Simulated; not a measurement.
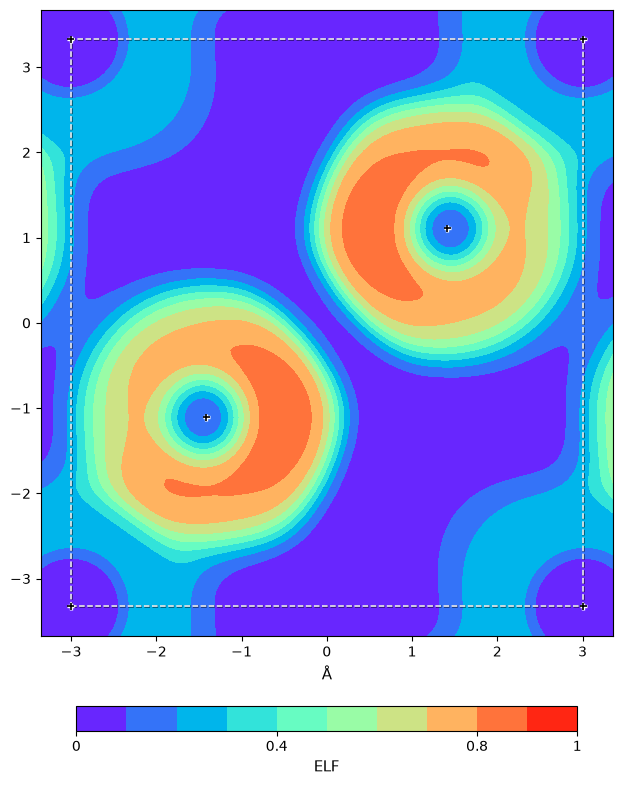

The electron localisation function on a plane through atoms (crosses mark nuclei in the plane).

Level of theory: DFT PBE+D3(BJ), scalar-relativistic, plane waves, PAW.

Candidates:
A. SnSe2, a = 3.84 Å, b = 3.84 Å, c = 6.01 Å, α = 90.00°, β = 90.00°, γ = 120.00°. Space group P-3m1.
B. WSe2, a = 3.28 Å, b = 3.28 Å, c = 7.01 Å, α = 90.00°, β = 90.00°, γ = 120.00°. Space group P-6m2; a cell that goes back to a database of computed crystals (as listed there, or changed since), not necessarily the ambient phase.

Which system is this?

Answer. Candidate A: SnSe2 on the (110) plane of the conventional cell, which holds Sn and Se. Sn–Se (2.73 Å): the ELF is about 0.60 at the midpoint.

Cost: of two timed runs behind this (PBE+D3(BJ) cell relaxation), the shorter needed 3.5 s of wall time and the longer 36 s, on 2 to 4 threads of Intel Xeon 6975P-C (Granite Rapids) or Intel Xeon Platinum 8259CL (Skylake/Cascade Lake). Shared hosts; development build.
